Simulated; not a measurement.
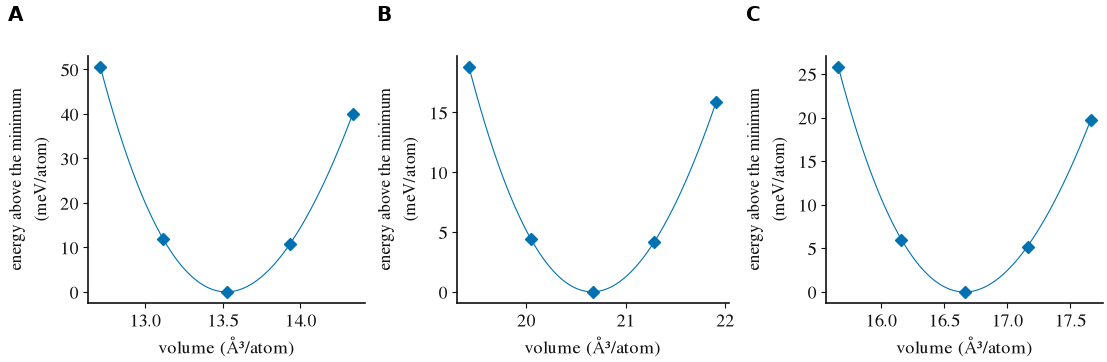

Each panel shows the energy above the minimum against volume for one of these solids: Ag, Fm-3m (No. 225); Rh, P6_3/mmc (No. 194); Sc₂Al, P6_3/mmc (No. 194).

How it was computed, with an electronic-structure code: third-order Birch-Murnaghan fit to density functional energies at scaled volumes of the given relaxed cell, shape and atoms relaxed at each volume (as far as symmetry leaves them free); energies count from the fitted minimum; plane waves with PAW datasets, Γ-centred k mesh. Level: PBEsol, no spin polarisation.

Match the panels to the solids.

A is Rh (energy above the minimum from 0.0 meV/atom to 50.5 meV/atom, V0 13.52 Å³/atom, B0 295 GPa); B is Sc₂Al (energy above the minimum from 0.0 meV/atom to 18.8 meV/atom, V0 20.66 Å³/atom, B0 74.1 GPa); C is Ag (energy above the minimum from 0.0 meV/atom to 25.8 meV/atom, V0 16.66 Å³/atom, B0 120 GPa).

Run times: 15 of the runs behind this took 1.9 to 85 s of wall time each (median 27 s), on 1 to 4 threads of various Arm Neoverse and Intel Xeon processors. The hosts were shared with other jobs. The program was a development build.
